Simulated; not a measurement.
A series of calculations on MnIr

**1. Relaxation**

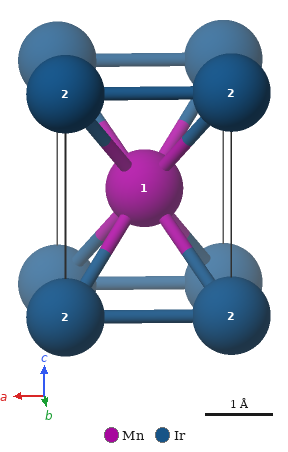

Starting structure of a crystal of MnIr (set up in P4/mmm). Style: ball-and-stick. Shown: the cell of the calculation, from a free direction.

Case: relaxed at 90 GPa.

Level of theory: DFT PBE, scalar-relativistic, plane waves, PAW.

Input file:
```yaml
crystal:
  lattice:
    - [2.4836091962, 0.0, 0.0]
    - [0.0, 2.4836091962, 0.0]
    - [0.0, 0.0, 3.405504328]
  atoms:
    - { symbol: Mn, position: [0.5, 0.5, 0.5], spin: 0.97 }
    - { symbol: Ir, position: [0.0, 0.0, 0.0] }
basis:
  ecutwfc: 420
kpoints:
  mp_grid: { grid: [16, 16, 12] }
hamiltonian:
  xc: pbe
scf:
  occupations: { method: gaussian, width: 0.1 }
output:
  forces: true
  stress: true
  eigenvalues: true
  populations: true
magnetization:
  spin_polarized: true
relax:
  adjacent_minimum: "off"
  f_tol: 0.008
  max_steps: 50
  cell: { stress_tol: 0.08, p_target: 90.0 }
```

Q: Predict the outcome.

A: Over 3 accepted moves (4 points after the start) the energy falls by 66.8 meV per cell of the calculation. With the target pressure of 90 GPa, the enthalpy E + pV changes by −3.3 meV per cell of the calculation. All forces vanish by symmetry, so only the cell relaxes. The pressure goes from 93.97 to 89.99 GPa. The SCF was repeated once at an unchanged geometry on a basis and grid sized afresh for the cell, which shifted the energy by 0.1 meV per cell of the calculation at most. The atoms keep their places relative to the cell (all moves are under 0.005 Å). The volume changes by +0.5 %, with a = b 2.484 → 2.496 Å (+0.5 %), c 3.406 → 3.391 Å (−0.4 %). Some distances before and after: Ir2–Ir2 2.484 → 2.496 Å, Mn1–Mn1 2.484 → 2.496 Å. The space group stays P4/mmm (No. 123). The program noted that the starting moments weren't kept.

Step by step:

```csv
step,"E − E(0), meV/atom","pressure, GPa","volume, Å³/atom",note
0,0.00,93.97,10.503,
1,-53.26,87.61,10.596,
2,-34.63,89.85,10.562,
3,-33.38,89.99,10.560,
4,-33.42,89.99,10.560,"same geometry, new basis"
```

**2. Relaxation**

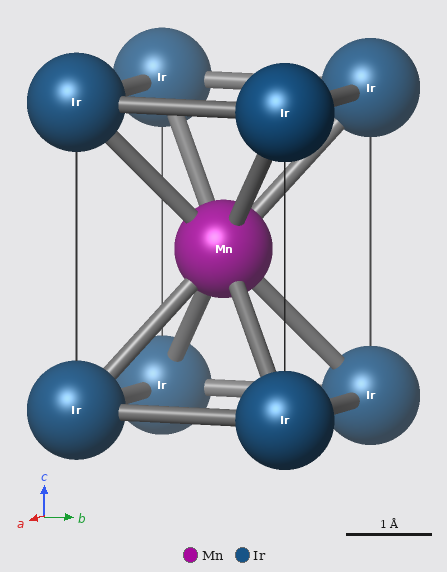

Starting structure of a crystal of MnIr (set up in P4/mmm) (coarse preliminary run). The picture is a ball-and-stick view of the cell of the calculation, seen slightly off an axis.

Theory: DFT PBEsol, scalar-relativistic, plane waves, PAW.

The input:
```yaml
crystal:
  lattice:
    - [2.662949, 0.0, 0.0]
    - [0.0, 2.662949, 0.0]
    - [0.0, 0.0, 3.664448]
  atoms:
    - { symbol: Mn, position: [0.5, 0.5, 0.5], spin: 1.19 }
    - { symbol: Ir, position: [0.0, 0.0, 0.0], spin: -0.13 }
basis:
  ecutwfc: 420
kpoints:
  mp_grid: { grid: [8, 8, 6] }
hamiltonian:
  xc: pbesol
scf:
  occupations: { method: gaussian, width: 0.1 }
output:
  forces: true
  stress: true
  eigenvalues: true
  populations: true
magnetization:
  spin_polarized: true
relax:
  adjacent_minimum: "off"
  f_tol: 0.05
  max_steps: 80
  cell: { stress_tol: 0.5 }
```

Question: What does the optimiser find from here?

Answer: The energy falls by 19.9 meV per atom in 2 accepted moves (3 points after the start). All forces vanish by symmetry, so only the cell relaxes. Pressure: −11.70 GPa at the start and −0.20 GPa at the end. The SCF was repeated once at an unchanged geometry on a basis and grid sized afresh for the cell, which shifted the energy by 0.2 meV per atom at most. The atoms keep their places relative to the cell (all moves are under 0.005 Å). Cell: a = b 2.663 → 2.626 Å (−1.4 %), c 3.664 → 3.617 Å (−1.3 %). Volume −4.0 %. Among the contacts that change: Ir2–Ir2 2.663 → 2.626 Å, Mn1–Mn1 2.663 → 2.626 Å, Mn1–Ir2 2.627 → 2.592 Å. The space group stays P4/mmm (No. 123).

The end point in the same view:

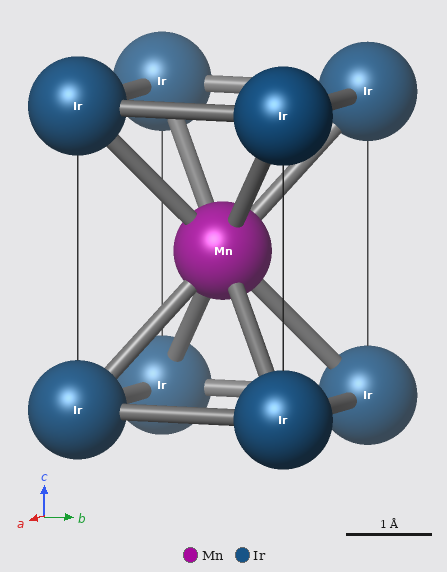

**3. Series**

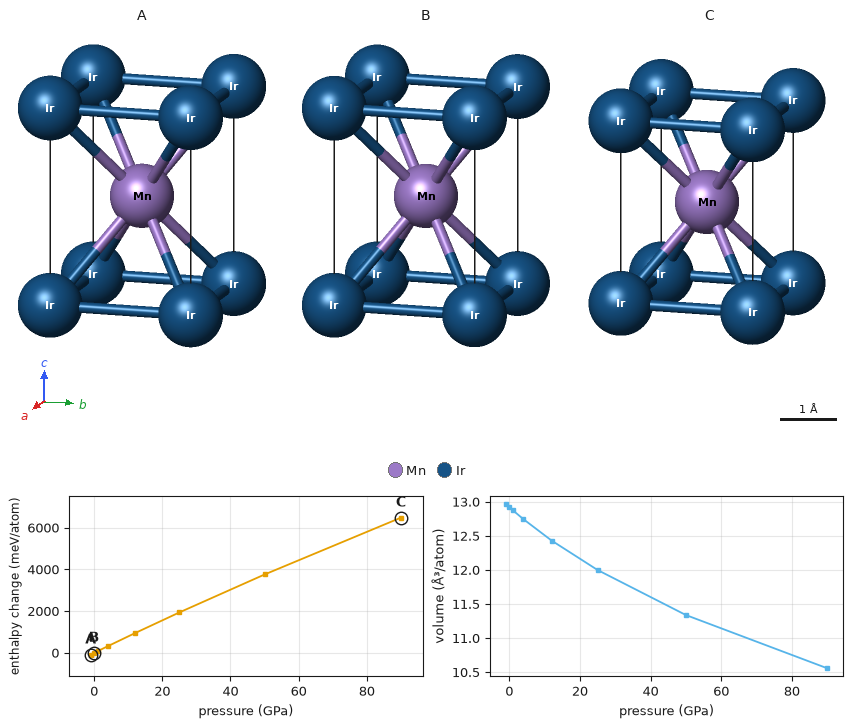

Members of a series of calculations on solid MnIr (set up in P4/mmm), marked on the first curve. A ball-and-stick model of the cell of the calculation, seen slightly off an axis.

Computed with DFT PBE, scalar-relativistic, plane waves, PAW. Settings: plane-wave cutoff 420 eV; k-point mesh 16 × 16 × 12; occupations gaussian; smearing width 0.1 eV; collinear spin.

**Describe the series.**

The structure is relaxed at several pressures. A (pressure −1.0 GPa): enthalpy change −80.8 meV/atom, volume 12.97 Å³ per atom. B (pressure 0.0 GPa): enthalpy change 0.0 meV/atom, volume 12.92 Å³ per atom. C (pressure 90.0 GPa): enthalpy change 6484 meV/atom, volume 10.56 Å³ per atom. The rest compares A with C. The volume changes by −18.6 %, with a = b 2.661 → 2.496 Å (−6.2 %), c 3.664 → 3.391 Å (−7.5 %). Near-neighbour distances before and after: Ir–Mn 2.626 → 2.447 Å, Mn–Mn 2.661 → 2.496 Å, Ir–Ir 2.661 → 2.496 Å.

Time and hardware: 9 of the runs behind this (inputs of 2 atoms) took 23 to 86 s of wall time each (median 71 s), on one thread of Intel Xeon 6975P-C (Granite Rapids) or Intel Xeon Platinum 8259CL (Skylake/Cascade Lake), where recorded. For example: PBEsol cell relaxation, 23 s; PBE cell relaxation, 52 s. Each time covers all that its run computed. Some hosts were shared with other jobs. The program was a development build.
